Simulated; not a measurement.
The input:

```
crystal:
  lattice:
    - [-4.8206050426, 4.8206050426, 2.4470909858]
    - [4.8206050426, -4.8206050426, 2.4470909858]
    - [4.8206050426, 4.8206050426, -2.4470909858]
  atoms:
    - { symbol: Si, position: [0.25, 0.25, 0.0] }
    - { symbol: Si, position: [0.75, 0.75, 0.0] }
    - { symbol: Si, position: [0.667176828, 0.167176828, 0.834353656] }
    - { symbol: Si, position: [0.167176828, 0.332823172, 0.5] }
    - { symbol: Si, position: [0.332823172, 0.832823172, 0.165646344] }
    - { symbol: Si, position: [0.832823172, 0.667176828, 0.5] }
    - { symbol: Mo, position: [0.75, 0.25, 0.5] }
    - { symbol: Mo, position: [0.25, 0.75, 0.5] }
    - { symbol: Mo, position: [0.223915933, 0.0768614601, 0.3007773931] }
    - { symbol: Mo, position: [0.0768614601, 0.776084067, 0.8529455271] }
    - { symbol: Mo, position: [0.776084067, 0.9231385399, 0.6992226069] }
    - { symbol: Mo, position: [0.9231385399, 0.223915933, 0.1470544729] }
    - { symbol: Mo, position: [0.276084067, 0.5768614601, 0.8529455271] }
    - { symbol: Mo, position: [0.4231385399, 0.276084067, 0.6992226069] }
    - { symbol: Mo, position: [0.723915933, 0.4231385399, 0.1470544729] }
    - { symbol: Mo, position: [0.5768614601, 0.723915933, 0.3007773931] }
basis:
  ecutwfc: 500
kpoints:
  mp_grid: { grid: [8, 8, 8] }
  band_path:
    path:
      - [[0.0, 0.0, 0.0], [0.0, 0.0, 0.5], [-0.5, 0.5, 0.5], [0.0, 0.0, 0.0], [0.31442244, 0.31442244, -0.31442244]]
      - [[-0.31442244, 0.68557756, 0.31442244], [-0.5, 0.5, 0.5]]
      - [[0.0, 0.0, 0.5], [0.25, 0.25, 0.25], [0.0, 0.5, 0.0], [0.0, 0.0, 0.0]]
    npoints: 10
hamiltonian:
  xc: r2scan
scf:
  occupations: { method: gaussian, width: 0.1 }
  n_extra_bands: 40
output:
  forces: true
  stress: true
  eigenvalues: true
  populations: true
  dos: { projected: true, de: 0.02, nscf_kmesh: { grid: [12, 12, 12] } }
  bader: false
  write_density: true
  write_potential: true
  elf: true
  volumetric_format: npy
```

Command:
```bash
dft run input.yaml --threads 4 --pin off --max-ram 10240MiB --backend cpu --events-out ev --progress --plain --runs-dir out
```

What does the calculation give for the electronic structure? The path is Γ–X–M–Γ–Z|Z0–M|X–P–N–Γ.

A metal: bands cross the Fermi level along this path. At X the nearest levels lie 0.31 eV below and 0.27 eV above the Fermi level. The density of states at the Fermi level isn't well fixed here: it changes fast, and within 0.3 eV it runs from 6 to 15 per eV and cell. By projected weight, the states within 0.3 eV of the Fermi level are Mo 4d almost alone.

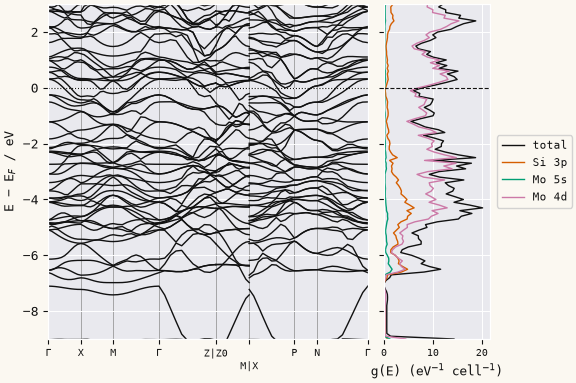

Band structure and density of states. Energies are counted from the Fermi level. The partial curves are projected on Löwdin-orthogonalised atomic shells.

The r2SCAN single point behind this (16 atoms in its input) took 3 min (wall time) on 4 threads of Intel Xeon at 2.7 GHz, with a peak memory of 3.9 GiB. The host was shared, and the program was a development build.
